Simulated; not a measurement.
Start from this file.

```cif
data_structure
_symmetry_space_group_name_H-M 'P 1'
_symmetry_Int_Tables_number 1
_cell_length_a 5.6053
_cell_length_b 5.6053
_cell_length_c 13.7300
_cell_angle_alpha 90.000
_cell_angle_beta 90.000
_cell_angle_gamma 120.000
_cell_volume 373.59
loop_
_atom_site_label
_atom_site_type_symbol
_atom_site_fract_x
_atom_site_fract_y
_atom_site_fract_z
_atom_site_occupancy
Pb1 Pb 0.00000 0.00000 0.00000 1
Pb2 Pb 0.33333 0.66667 0.16667 1
Ni1 Ni 0.83333 0.66667 0.16667 1
Ni2 Ni 0.83333 0.16667 0.16667 1
Ni3 Ni 0.33333 0.16667 0.16667 1
S1 S 0.66667 0.33333 0.04833 1
S2 S 0.00000 0.00000 0.28500 1
Pb3 Pb 0.66667 0.33333 0.33333 1
Pb4 Pb 0.00000 0.00000 0.50000 1
Ni4 Ni 0.50000 0.00000 0.50000 1
Ni5 Ni 0.50000 0.50000 0.50000 1
Ni6 Ni 0.00000 0.50000 0.50000 1
S3 S 0.33333 0.66667 0.38167 1
S4 S 0.66667 0.33333 0.61833 1
Pb5 Pb 0.33333 0.66667 0.66667 1
Pb6 Pb 0.66667 0.33333 0.83333 1
Ni7 Ni 0.16667 0.33333 0.83333 1
Ni8 Ni 0.16667 0.83333 0.83333 1
Ni9 Ni 0.66667 0.83333 0.83333 1
S5 S 0.00000 0.00000 0.71500 1
S6 S 0.33333 0.66667 0.95167 1
```

Question: Say what kind of structure these coordinates give.

Answer: Composition: Ni3Pb2S2. It is rhombohedral (trigonal R), space group R-3m (No. 166). The cell comprises 3 formula units: 9 Ni, 6 Pb, 6 S.

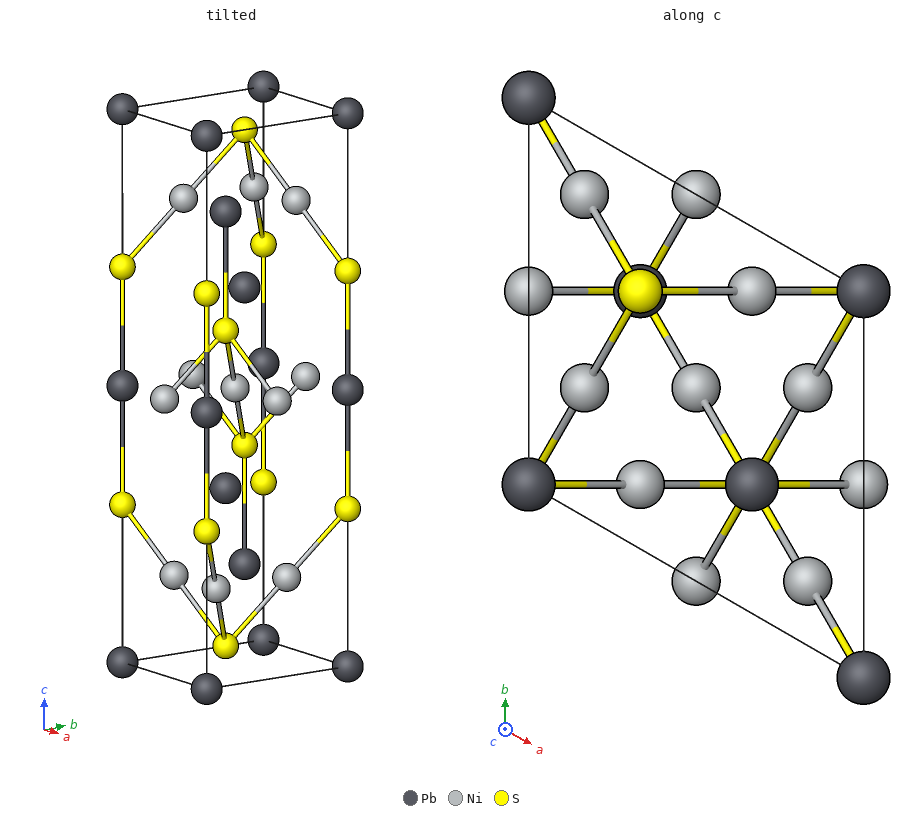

A ball-and-stick rendering, viewed slightly off an axis and along the c axis. The parallelepiped is the conventional unit cell.

Provenance: a structure as deposited in the Crystallography Open Database, scaled to 101.6 % of the listed volume; not relaxed. The program was used for an electronic-structure calculation on it.

At this level of theory the cell isn't at rest (stretched, at -5 GPa and force components up to 1.7 eV/Å), so its distances can differ from those at equilibrium, the more so the softer the solid.

The run behind this (7 atoms in its input) needed 3.8 min of wall time on one thread (processor not recorded). The program was a development build.
